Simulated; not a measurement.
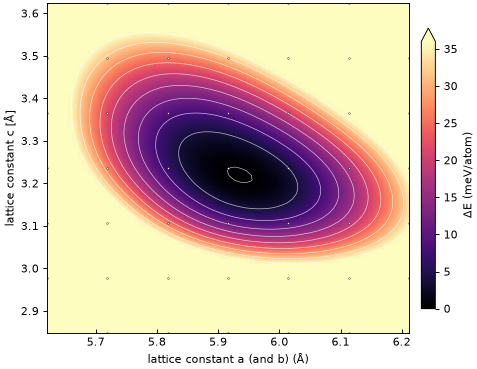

InSb (I-4m2, No. 119; 2 atoms in the cell). The energy is mapped over the lattice constants a and c of the conventional cell. Coordinates scanned: (1) lattice constant a (and b); (2) lattice constant c. Nothing is relaxed (symmetry fixes all fractional coordinates). The scan uses a 7 × 7 grid. Energies: meV/atom, counted from the lowest grid point. Level of theory: DFT PBE, scalar-relativistic, plane waves, PAW. Settings: cutoff 420 eV, k-mesh 16×16×16, gaussian smearing 0.15 eV, no spin polarisation.

The picture shows a smooth colour map with a few white contour lines, dots at the grid points, one colour for all values above the top of the scale. Between grid points the surface is interpolated.

**Where is the minimum, and how stiff is the well along each coordinate?**

The interpolated minimum is at lattice constant a (and b) ≈ 5.934 Å, lattice constant c ≈ 3.221 Å. The curvatures there are about 2.2 eV/Å² and 2.6 eV/Å², with a cross term of about 1 eV/Å² (per cell of 2 atoms). Round the minimum the valley is somewhat tilted: raising lattice constant a (and b) shifts the best value of lattice constant c downwards (coupling k₁₂/√(k₁₁k₂₂) about 0.4).

PAW datasets: the set soft_1.

Cost: the run behind this (2 atoms in its input) took 12 min of wall time on one thread of Intel Xeon 6975P-C (Granite Rapids). The command was `dft run input.yaml --threads 1 --pin off --max-ram 2048MiB --backend cpu --events-out ev --progress --plain --runs-dir out`. The host was shared, and the program was a development build.
